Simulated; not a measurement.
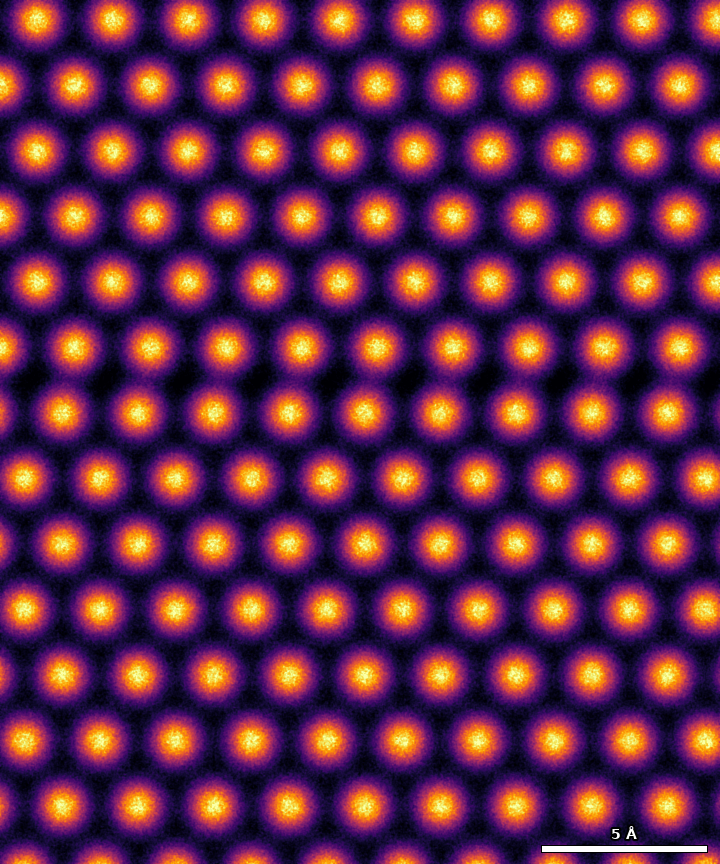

Dark-field STEM-like image of Fe (Im-3m, No. 229) along [111]. Simulation: incoherent imaging, intensity Z^1.7 per atom, probe width 1.22 Å, thin sample. Shot noise was added.

One planar defect was built into the perfect crystal by geometry alone, without relaxation. Host structure: the end point of a relaxation with DFT PBE, scalar-relativistic, plane waves, PAW.

Find the planar defect and say what kind it is.

A planar fault (a stacking fault) runs horizontally about 12 Å below the top edge. The part above it is shifted along the boundary by 2/3 of the 2.31 Å repeat of the rows (1.5 Å to the right, the same as 0.8 Å to the left); both parts keep the same orientation.

The PBE cell relaxation behind this took 9.5 min (wall time) on one thread (processor not recorded). The program was a development build.
